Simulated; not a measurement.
## What a change does: single-point calculation on TaN

System: TaN (2 atoms in the cell).
Method of run 1: DFT r2SCAN, scalar-relativistic, plane waves, PAW, no spin polarisation.

The structure derives from an entry of the Crystallography Open Database. Text and figures count atoms from 1; the logs count them from 0 in places.

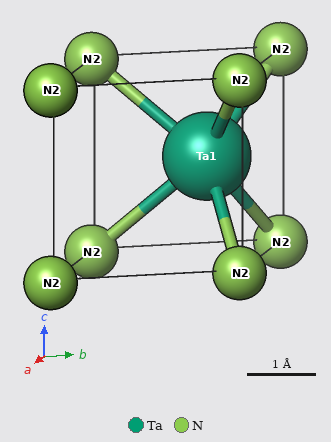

Figure 1. The structure (ball-and-stick view of the cell of the calculation, seen slightly off an axis; atoms are numbered from 1 in the order of the input). An atom can appear more than once, as a periodic image.

### Input, run 1
```yaml
crystal:
  lattice:
    - [2.9379988584, 0.0, 0.0]
    - [-1.4689994292, 2.5443816477, 0.0]
    - [0.0, 0.0, 2.883]
  atoms:
    - { symbol: Ta, position: [0.3333333333, 0.6666666667, 0.5] }
    - { symbol: "N", position: [-0.030996731, -0.022691182, -0.0200260239] }
basis:
  ecutwfc: 500
kpoints:
  mp_grid: { grid: [18, 18, 16] }
hamiltonian:
  xc: r2scan
scf:
  occupations: { method: gaussian, width: 0.15 }
output:
  forces: true
  stress: true
  eigenvalues: true
```

Command:
```bash
dft run input.yaml --threads 1 --pin off --max-ram 2560MiB --backend cpu --events-out ev --progress --plain --runs-dir out
```

Hardware: 1 thread of Intel Xeon (Granite Rapids), 32 GiB of memory available, shared host.

### Output, shortened to warnings, some set-up lines, iterations and results (run 1)
```
Basis set: ecut = 500 eV, 551 PW (Γ), exchange–correlation on 96×96×96 points (64 copies of the dense FFT grid, shifted against one another)
Symmetry: 1 space group operations
k-points: 2596 of 5184 (time reversal used)
Initial density: superposition of atomic densities (neutral atoms: chi_scale 0, normalization atom), corrected by the library's trained network
[...]
SCF iter   1: F=—  HF=-10331.631708 eV  |F-HF|=—  |Δ(HF+E_count)|=         —  Δρ=1.12e-2  dr2=9.52e-3  dr2_τ=1.23e-1  ethr=1.77e-3  ⟨swp⟩=5.7  Hψ=178216  notcnv=0
SCF iter   2: F=—  HF=-10331.730831 eV  |F-HF|=—  |Δ(HF+E_count)|=   9.91e-2  Δρ=8.65e-3  dr2=8.77e-3  dr2_τ=6.22e-4  ethr=5.29e-5  ⟨swp⟩=2.0  Hψ=80192  notcnv=0
SCF iter   3: F=—  HF=-10331.734860 eV  |F-HF|=—  |Δ(HF+E_count)|=   4.03e-3  Δρ=4.71e-3  dr2=3.68e-3  dr2_τ=5.38e-4  ethr=4.87e-5  ⟨swp⟩=2.0  Hψ=46662  notcnv=0
SCF iter   4: F=—  HF=-10331.734640 eV  |F-HF|=—  |Δ(HF+E_count)|=   2.20e-4  Δρ=2.70e-3  dr2=1.59e-3  dr2_τ=1.05e-4  ethr=2.05e-5  ⟨swp⟩=1.9  Hψ=42677  notcnv=0
SCF iter   5: F=—  HF=-10331.734416 eV  |F-HF|=—  |Δ(HF+E_count)|=   2.24e-4  Δρ=5.96e-4  dr2=7.39e-5  dr2_τ=5.13e-6  ethr=8.81e-6  ⟨swp⟩=2.3  Hψ=42967  notcnv=0
SCF iter   6: F=—  HF=-10331.734410 eV  |F-HF|=—  |Δ(HF+E_count)|=   5.89e-6  Δρ=4.61e-5  dr2=4.84e-7  dr2_τ=6.40e-8  ethr=4.11e-7  ⟨swp⟩=2.0  Hψ=45722  notcnv=0
SCF iter   7: F=-10331.734410 eV  HF=-10331.734410 eV  |F-HF|=1.10e-9  |Δ(HF+E_count)|=   3.41e-8  Δρ=1.22e-5  dr2=2.04e-8  dr2_τ=2.94e-9  ethr=5.56e-10  ⟨swp⟩=6.3  Hψ=168557 …
SCF 1 converged in 7 iterations: F = -10331.734410 eV  dr2 = 2.04e-8
SCF converged after 7 iterations
Free energy (F): -10331.734410 eV
Harris-Foulkes:  -10331.734410 eV  (|F-HF|=1.10e-9)
Internal energy: -10331.733918 eV  (E = F + TS)
E sigma→0 (E₀):  -10331.734164 eV
Entropy (-TS):   -0.000492 eV (-0.246 meV/atom)
Fermi energy:    20.189176 eV
--- Per-component energies (eV) ---
  E_band       = -68.269872
  E_kinetic    = 501.612755
  E_local      = -605.830754  (includes V_loc(G=0)·N_el)
  E_nonlocal   = 59.540180
  E_hartree    = 204.922319
  E_xc         = -265.879255
  E_vxc        = -308.610623  (∫ρ·V_xc dr)
  E_paw        = -8552.221887  (= ΣΔE_a)
  E_vpaw       = -140.663471  (= ΣTr[D̂ρ^β])
  E_aug_tail   = 0.000094  (compensation charges beyond the density's cutoff)
  E_vtau       = 15.836516  (kinetic-family band-sum trace: ∫τ·v_τ [+ j·A + Jᵃ·Aᵃ] dr)
  E_ewald      = -1673.091526
  E_core_change = -0.785845  (= ΣΔE_core)
  E_smearing   = -0.000492  (= −TS)
  E_closure    = -0.000000  (closes the sum)
  Σ components = -10331.734410   (vs F -10331.734410, Δ=0.00e0)
--- Forces (eV/Å), atoms counted from 1 ---
  atom   1  Ta    -0.82152719    -0.77870411    -0.85279760
  atom   2  N      0.82152928     0.77869011     0.85277822
  max |Σ_I F_I| component: 1.94e-5 eV/Å
--- Stress (GPa, compression-positive) ---
        1.518910       1.081449       1.361943
        1.081447       0.132652       1.206073
        1.361947       1.206066       2.677026
  P = ⅓ Tr σ = 1.4429 GPa (14.429 kbar)
```

For run 2 the input was changed thus:
```diff
-    - { symbol: "N", position: [-0.030996731, -0.022691182, -0.0200260239] }
+    - { symbol: "N", position: [-0.0154983655, -0.011345591, -0.010013012] }
```

Predict how the results change.

With the same functional and potentials, run 2 lies 26.3 meV per atom lower. The pressure goes from 1.44 to 0.18 GPa. The largest force goes from 1.417 to 0.695 eV/Å. The number of SCF iterations is the same.

### Output, shortened to warnings, some set-up lines, iterations and results (run 2)
```
Basis set: ecut = 500 eV, 551 PW (Γ), exchange–correlation on 96×96×96 points (64 copies of the dense FFT grid, shifted against one another)
Symmetry: 1 space group operations
k-points: 2596 of 5184 (time reversal used)
Initial density: superposition of atomic densities (neutral atoms: chi_scale 0, normalization atom), corrected by the library's trained network
[...]
SCF iter   1: F=—  HF=-10331.684418 eV  |F-HF|=—  |Δ(HF+E_count)|=         —  Δρ=1.11e-2  dr2=9.24e-3  dr2_τ=1.21e-1  ethr=1.77e-3  ⟨swp⟩=5.7  Hψ=177877  notcnv=0
SCF iter   2: F=—  HF=-10331.783478 eV  |F-HF|=—  |Δ(HF+E_count)|=   9.91e-2  Δρ=8.59e-3  dr2=8.61e-3  dr2_τ=6.17e-4  ethr=5.13e-5  ⟨swp⟩=2.0  Hψ=80595  notcnv=0
SCF iter   3: F=—  HF=-10331.787432 eV  |F-HF|=—  |Δ(HF+E_count)|=   3.95e-3  Δρ=4.62e-3  dr2=3.49e-3  dr2_τ=5.12e-4  ethr=4.78e-5  ⟨swp⟩=2.0  Hψ=46645  notcnv=0
SCF iter   4: F=—  HF=-10331.787262 eV  |F-HF|=—  |Δ(HF+E_count)|=   1.70e-4  Δρ=2.71e-3  dr2=1.59e-3  dr2_τ=1.04e-4  ethr=1.94e-5  ⟨swp⟩=1.9  Hψ=42845  notcnv=0
SCF iter   5: F=—  HF=-10331.787038 eV  |F-HF|=—  |Δ(HF+E_count)|=   2.24e-4  Δρ=4.91e-4  dr2=4.99e-5  dr2_τ=3.52e-6  ethr=8.83e-6  ⟨swp⟩=2.1  Hψ=41412  notcnv=0
SCF iter   6: F=—  HF=-10331.787035 eV  |F-HF|=—  |Δ(HF+E_count)|=   2.82e-6  Δρ=4.35e-5  dr2=4.24e-7  dr2_τ=5.18e-8  ethr=2.77e-7  ⟨swp⟩=2.0  Hψ=46045  notcnv=0
SCF iter   7: F=-10331.787035 eV  HF=-10331.787035 eV  |F-HF|=2.79e-9  |Δ(HF+E_count)|=   3.15e-8  Δρ=1.38e-5  dr2=3.06e-8  dr2_τ=3.22e-9  ethr=5.56e-10  ⟨swp⟩=6.2  Hψ=166694 …
SCF 1 converged in 7 iterations: F = -10331.787035 eV  dr2 = 3.06e-8
SCF converged after 7 iterations
Free energy (F): -10331.787035 eV
Harris-Foulkes:  -10331.787035 eV  (|F-HF|=2.79e-9)
Internal energy: -10331.786501 eV  (E = F + TS)
E sigma→0 (E₀):  -10331.786768 eV
Entropy (-TS):   -0.000534 eV (-0.267 meV/atom)
Fermi energy:    20.196776 eV
--- Per-component energies (eV) ---
  E_band       = -68.273522
  E_kinetic    = 501.406433
  E_local      = -604.297149  (includes V_loc(G=0)·N_el)
  E_nonlocal   = 59.457420
  E_hartree    = 204.248823
  E_xc         = -265.844206
  E_vxc        = -308.553248  (∫ρ·V_xc dr)
  E_paw        = -8552.178575  (= ΣΔE_a)
  E_vpaw       = -140.613698  (= ΣTr[D̂ρ^β])
  E_aug_tail   = 0.000086  (compensation charges beyond the density's cutoff)
  E_vtau       = 15.828159  (kinetic-family band-sum trace: ∫τ·v_τ [+ j·A + Jᵃ·Aᵃ] dr)
  E_ewald      = -1673.793487
  E_core_change = -0.785845  (= ΣΔE_core)
  E_smearing   = -0.000534  (= −TS)
  E_closure    = -0.000000  (closes the sum)
  Σ components = -10331.787035   (vs F -10331.787035, Δ=0.00e0)
--- Forces (eV/Å), atoms counted from 1 ---
  atom   1  Ta    -0.39789382    -0.38765032    -0.41772492
  atom   2  N      0.39788210     0.38763606     0.41769749
  max |Σ_I F_I| component: 2.74e-5 eV/Å
--- Stress (GPa, compression-positive) ---
        0.125316       0.396206       0.322041
        0.396203      -0.464385       0.302585
        0.322042       0.302581       0.867812
  P = ⅓ Tr σ = 0.1762 GPa (1.762 kbar)
```

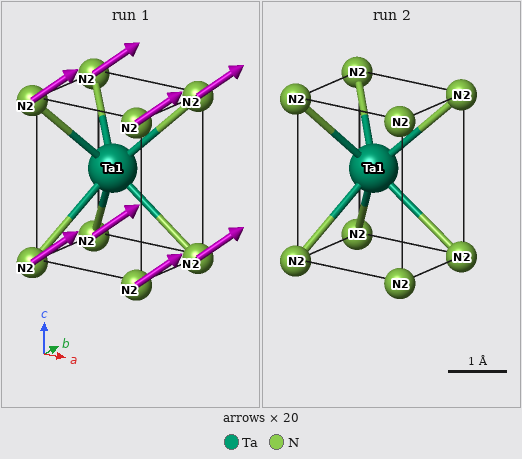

Figure 2. The two input geometries at one scale (ball-and-stick view of the cell of the calculation, seen slightly off an axis). The pink arrows on the first give the shifts of the atoms relative to the cell, magnified 20 times. The atom that moves furthest is N2 (0.050 Å). Ta stays in place. The cell doesn't change. Among the contacts that change: Ta1–N2 2.129 → 2.177 Å.

### The two runs side by side

```tsv
quantity	run 1	run 2
outcome	converged	converged
free energy per atom (eV)	−5165.8672	−5165.8935
gap on the mesh (eV)	0.00	0.00
pressure (GPa)	1.44	0.18
largest force (eV/Å)	1.417	0.695
SCF iterations	7	7
irreducible k-points	2596	2596
plane waves at Γ	551	551
wall time (shared host)	61 s	61 s
```

For both runs: Spin–orbit coupling is left out, which matters for Ta.
